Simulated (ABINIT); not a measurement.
## Geometry relaxation, with input and output: Ta (part 1 of 2)

System: Ta (Fm-3m, 1 atom in the cell).
Method: Kohn-Sham DFT of a periodic cell, PBEsol, PseudoDojo NC SR PBEsol v0.4.1 standard, no spin polarisation (ABINIT 10.8.3).

The structure derives from an entry of the Crystallography Open Database.

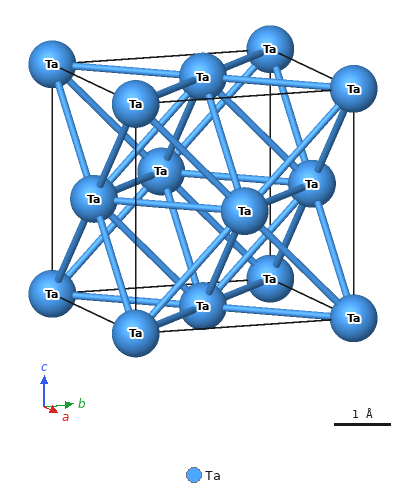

Fig. 1: The input geometry (ball-and-stick view of the cell 4 times as large as that of the calculation, set on its symmetry axes, seen slightly off an axis). An atom can appear more than once, as a periodic image. Near neighbours in the periodic cell (some may lie outside the picture): Ta has 12 Ta at 2.98 Å.

Key numbers:

| quantity | value |
| --- | --- |
| outcome | converged |
| space group (tolerance 0.01 Å) | Fm-3m (225) |
| electrons treated | 13 |
| free energy | −1770.6843 eV |
| Fermi energy | 13.465 eV |
| gap on the k-point mesh | none (metallic) |
| pressure | 0.00 GPa |
| final volume | 18.35 Å³ |
| largest force (length of the vector) at the end | under 0.001 eV/Å |
| final cell | a = 2.961 Å, b = 2.961 Å, c = 2.961 Å, α = 60.00°, β = 60.00°, γ = 60.00° |
| hardware | 4 threads of Arm Neoverse V1, 24 GiB of memory available, shared host |

Notes:

Spin–orbit coupling is left out, which matters for Ta.

Input file:
```
pp_dirpath "./"
pseudos "Ta.upf"

acell 3*1.0
rprim
     0.0000000000     3.9873221230     3.9873221230
     3.9873221230     0.0000000000     3.9873221230
     3.9873221230     3.9873221230     0.0000000000
ntypat 1
znucl 73
natom 1
typat 1
chkprim 0
chksymtnons 0
tolsym 1.0e-6
xred
            0.0            0.0            0.0

ecut 29.0
ecutsm 0.5

kptopt 1
ngkpt 8 8 8
nshiftk 1
shiftk 0.0 0.0 0.0

ixc -116133

nband 11
occopt 3
tsmear 0.05 eV

nstep 80
tolvrs 1.0e-12

iomode 3
prteig 0
prtebands 0
prtwf 0
prtden 0

ionmov 2
optcell 2
ntime 50
tolmxf 2.0e-5
dilatmx 1.08
```

Run as:
```bash
mpirun --bind-to none -np 4 abinit run.abi > log 2>&1
```

Log:
```
.Version 10.8.3 of ABINIT
 Symmetries : space group Fm -3 m (#225); Bravais cF (face-center cubic)
================================================================================
 Values of the parameters that define the memory need of the present run
     intxc =       0    ionmov =       2      iscf =       7    lmnmax =       8
     lnmax =       8     mgfft =      30  mpssoang =       4    mqgrid =    3001
     natom =       1  nloc_mem =       1    nspden =       1   nspinor =       1
    nsppol =       1      nsym =      48    n1xccc =    2501    ntypat =       1
    occopt =       3   xclevel =       2
       mpw =        1209          nfft =       27000          nkpt =          29
================================================================================
================================================================================

--------------------------------------------------------------------------------
------------- Echo of variables that govern the present computation ------------
--------------------------------------------------------------------------------
 -outvars: echo values of preprocessed input variables --------
            acell      1.0000000000E+00  1.0000000000E+00  1.0000000000E+00 Bohr
              amu      1.80947900E+02
          chkprim           0
      chksymtnons           0
          dilatmx      1.08000000E+00
             ecut      2.90000000E+01 Hartree
           ecutsm      5.00000000E-01 Hartree
           ionmov           2
              ixc     -116133
         kptrlatt        8    0    0      0    8    0      0    0    8
          kptrlen      4.51114002E+01
            natom           1
            nband          11
            ngfft          30      30      30
             nkpt          29
            nstep          80
             nsym          48
            ntime          50
           ntypat           1
           occopt           3
          optcell           2
           prtden           0
        prtebands           0
           prteig           0
            prtwf           0
            rprim      0.0000000000E+00  3.9873221230E+00  3.9873221230E+00
                       3.9873221230E+00  0.0000000000E+00  3.9873221230E+00
                       3.9873221230E+00  3.9873221230E+00  0.0000000000E+00
          spgroup         225
           tolmxf      2.00000000E-05
           tolsym      1.00000000E-06
           tolvrs      1.00000000E-12
           tsmear      1.83746611E-03 Hartree
            typat      1
            znucl       73.00000

================================================================================

 chkinp: Checking input parameters for consistency.

================================================================================
== DATASET  1 ==================================================================

--- !DatasetInfo
iteration_state: {dtset: 1, }
dimensions: {natom: 1, nkpt: 29, mband: 11, nsppol: 1, nspinor: 1, nspden: 1, mpw: 1209, }
cutoff_energies: {ecut:  29.0, pawecutdg:  -1.0, }
electrons: {nelect:   1.30000000E+01, charge:   0.00000000E+00, occopt:   3.00000000E+00, tsmear:   1.83746611E-03, }
meta: {optdriver: 0, ionmov: 2, optcell: 2, iscf: 7, paral_kgb: 0, }
...

 Real(R)+Recip(G) space primitive vectors, cartesian coordinates (Bohr,Bohr^-1):
 R(1)=  0.0000000  3.9873221  3.9873221  G(1)= -0.1253974  0.1253974  0.1253974
 R(2)=  3.9873221  0.0000000  3.9873221  G(2)=  0.1253974 -0.1253974  0.1253974
 R(3)=  3.9873221  3.9873221  0.0000000  G(3)=  0.1253974  0.1253974 -0.1253974
 Unit cell volume ucvol=  1.2678678E+02 bohr^3
 Angles (23,13,12)=  6.00000000E+01  6.00000000E+01  6.00000000E+01 degrees

 getcut: wavevector=  0.0000  0.0000  0.0000  ngfft=  30  30  30
         ecut(hartree)=     33.826   => boxcut(ratio)=   2.03432

--- Pseudopotential description ------------------------------------------------
- pspini: atom type   1  psp file is ./Ta.upf
  73.00000  13.00000  180301                  znucl, zion, pspdat
12 -116133 3 -1 1432                          pspcod,pspxc,lmax,lloc,mmax
     nproj     2     2     2     2

   2.82201481E+02                                ecore*ucvol(ha*bohr**3)
--------------------------------------------------------------------------------

================================================================================

=== [ionmov= 2] Broyden-Fletcher-Goldfarb-Shanno method (forces)
================================================================================

--- Iteration: ( 1/50) Internal Cycle: (1/1)
--------------------------------------------------------------------------------

---SELF-CONSISTENT-FIELD CONVERGENCE--------------------------------------------

--- !BeginCycle
iteration_state: {dtset: 1, itime: 1, icycle: 1, }
solver: {iscf: 7, nstep: 80, nline: 4, wfoptalg: 0, }
tolerances: {tolvrs: 1.00E-12, }
...

     iter   Etot(hartree)      deltaE(h)  residm     vres2
 ETOT  1  -65.051593762127    -6.505E+01 1.260E-01 2.274E+01
 ETOT  2  -65.070930887842    -1.934E-02 4.749E-03 1.386E+00
 ETOT  3  -65.071217935195    -2.870E-04 1.602E-03 3.739E-04
 ETOT  4  -65.071218040519    -1.053E-07 1.788E-03 9.196E-06
 ETOT  5  -65.071218041875    -1.356E-09 2.575E-04 3.624E-08
 ETOT  6  -65.071218041880    -5.130E-12 4.200E-04 4.061E-11
 ETOT  7  -65.071218041881    -6.821E-13 5.108E-05 2.996E-13

 At SCF step    7       vres2   =  3.00E-13 < tolvrs=  1.00E-12 =>converged.

 Cartesian components of stress tensor (hartree/bohr^3)
  sigma(1 1)=  1.52254592E-04  sigma(3 2)=  0.00000000E+00
  sigma(2 2)=  1.52254592E-04  sigma(3 1)=  0.00000000E+00
  sigma(3 3)=  1.52254592E-04  sigma(2 1)=  0.00000000E+00

--- !ResultsGS
iteration_state: {dtset: 1, itime: 1, icycle: 1, }
comment   : Summary of ground state results
lattice_vectors:
- [  0.0000000,   3.9873221,   3.9873221, ]
- [  3.9873221,   0.0000000,   3.9873221, ]
- [  3.9873221,   3.9873221,   0.0000000, ]
lattice_lengths: [   5.63893,    5.63893,    5.63893, ]
lattice_angles: [ 60.000,  60.000,  60.000, ] # degrees, (23, 13, 12)
lattice_volume:   1.2678678E+02
convergence: {deltae: -6.821E-13, res2:  2.996E-13, residm:  5.108E-05, diffor: null, }
etotal    :  -6.50712180E+01
entropy   :   0.00000000E+00
fermie    :   4.81139702E-01
cartesian_stress_tensor: # hartree/bohr^3
- [  1.52254592E-04,   0.00000000E+00,   0.00000000E+00, ]
- [  0.00000000E+00,   1.52254592E-04,   0.00000000E+00, ]
- [  0.00000000E+00,   0.00000000E+00,   1.52254592E-04, ]
pressure_GPa:  -4.4795E+00
xred      :
- [  0.0000E+00,   0.0000E+00,   0.0000E+00, Ta]
cartesian_forces: # hartree/bohr
- [ -0.00000000E+00,  -0.00000000E+00,  -0.00000000E+00, ]
force_length_stats: {min:   0.00000000E+00, max:   0.00000000E+00, mean:   0.00000000E+00, }
...

 Integrated electronic density in atomic spheres:
 ------------------------------------------------
 Atom  Sphere_radius  Integrated_density
    1        2.00000          9.19818736

---OUTPUT-----------------------------------------------------------------------

 Cartesian coordinates (xcart) [bohr]
  0.00000000000000E+00  0.00000000000000E+00  0.00000000000000E+00
 Reduced coordinates (xred)
  0.00000000000000E+00  0.00000000000000E+00  0.00000000000000E+00
 Cartesian forces (fcart) [Ha/bohr]; max,rms= 0.00000E+00 0.00000E+00 (free atoms)
 -0.00000000000000E+00 -0.00000000000000E+00 -0.00000000000000E+00
 Gradient of E wrt nuclear positions in reduced coordinates (gred)
  0.00000000000000E+00  0.00000000000000E+00  0.00000000000000E+00
 Scale of Primitive Cell (acell) [bohr]
  1.00000000000000E+00  1.00000000000000E+00  1.00000000000000E+00
 Real space primitive translations (rprimd) [bohr]
  0.00000000000000E+00  3.98732212300000E+00  3.98732212300000E+00
  3.98732212300000E+00  0.00000000000000E+00  3.98732212300000E+00
  3.98732212300000E+00  3.98732212300000E+00  0.00000000000000E+00
 Unitary Cell Volume (ucvol) [Bohr^3]=  1.26786777218172E+02
 Angles (23,13,12)= [degrees]
  6.00000000000000E+01  6.00000000000000E+01  6.00000000000000E+01
 Lengths [Bohr]
  5.63892502389688E+00  5.63892502389688E+00  5.63892502389688E+00
 Stress tensor in cartesian coordinates (strten) [Ha/bohr^3]
  1.52254592259260E-04  0.00000000000000E+00  0.00000000000000E+00
  0.00000000000000E+00  1.52254592259277E-04  0.00000000000000E+00
  0.00000000000000E+00  0.00000000000000E+00  1.52254592259274E-04
 Total energy (etotal) [Ha]= -6.50712180418812E+01

--- Iteration: ( 2/50) Internal Cycle: (1/1)
--------------------------------------------------------------------------------

---SELF-CONSISTENT-FIELD CONVERGENCE--------------------------------------------

--- !BeginCycle
iteration_state: {dtset: 1, itime: 2, icycle: 1, }
solver: {iscf: 7, nstep: 80, nline: 4, wfoptalg: 0, }
tolerances: {tolvrs: 1.00E-12, }
...

     iter   Etot(hartree)      deltaE(h)  residm     vres2
 ETOT  1  -65.070943555194    -6.507E+01 2.602E-05 2.478E+00
 ETOT  2  -65.071387371787    -4.438E-04 6.092E-06 9.325E-02
 ETOT  3  -65.071406644526    -1.927E-05 4.201E-06 3.936E-04
 ETOT  4  -65.071406701352    -5.683E-08 1.183E-06 2.561E-06
 ETOT  5  -65.071406701679    -3.274E-10 7.812E-07 7.973E-09
 ETOT  6  -65.071406701679    -1.990E-13 2.567E-07 7.276E-12
 ETOT  7  -65.071406701680    -5.969E-13 1.756E-07 6.564E-15

 At SCF step    7       vres2   =  6.56E-15 < tolvrs=  1.00E-12 =>converged.

 Cartesian components of stress tensor (hartree/bohr^3)
  sigma(1 1)=  6.51324987E-05  sigma(3 2)=  0.00000000E+00
  sigma(2 2)=  6.51324987E-05  sigma(3 1)=  0.00000000E+00
  sigma(3 3)=  6.51324987E-05  sigma(2 1)=  0.00000000E+00

--- !ResultsGS
iteration_state: {dtset: 1, itime: 2, icycle: 1, }
comment   : Summary of ground state results
lattice_vectors:
- [  0.0000000,   3.9691095,   3.9691095, ]
- [  3.9691095,   0.0000000,   3.9691095, ]
- [  3.9691095,   3.9691095,   0.0000000, ]
lattice_lengths: [   5.61317,    5.61317,    5.61317, ]
lattice_angles: [ 60.000,  60.000,  60.000, ] # degrees, (23, 13, 12)
lattice_volume:   1.2505735E+02
convergence: {deltae: -5.969E-13, res2:  6.564E-15, residm:  1.756E-07, diffor: null, }
etotal    :  -6.50714067E+01
entropy   :   0.00000000E+00
fermie    :   4.89054584E-01
cartesian_stress_tensor: # hartree/bohr^3
- [  6.51324987E-05,   0.00000000E+00,   0.00000000E+00, ]
- [  0.00000000E+00,   6.51324987E-05,   0.00000000E+00, ]
- [  0.00000000E+00,   0.00000000E+00,   6.51324987E-05, ]
pressure_GPa:  -1.9163E+00
xred      :
- [  0.0000E+00,   0.0000E+00,   0.0000E+00, Ta]
cartesian_forces: # hartree/bohr
- [ -0.00000000E+00,  -0.00000000E+00,  -0.00000000E+00, ]
force_length_stats: {min:   0.00000000E+00, max:   0.00000000E+00, mean:   0.00000000E+00, }
...

 Integrated electronic density in atomic spheres:
 ------------------------------------------------
 Atom  Sphere_radius  Integrated_density
    1        2.00000          9.19295326
```
